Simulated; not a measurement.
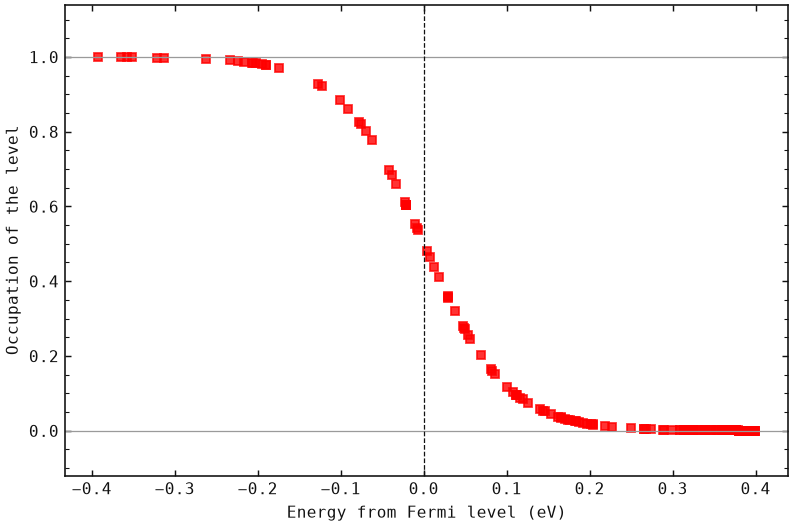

Occupations of the one-electron levels of the k mesh against their energy, from a run on GdS, space group Fm-3m, 2 atoms in the cell, with the program.

Q: Name the smearing function and its width.

A: Fermi-Dirac smearing with a width of 0.05 eV. The occupations stay between 0 and 1 and have long exponential tails; the slope at the Fermi level is 1/(4 × width).

Timing: the run behind this (2 atoms in its input) took 17 s of wall time on one thread of Arm Neoverse V1. The host was shared, so the time is rough. The program was a development build.
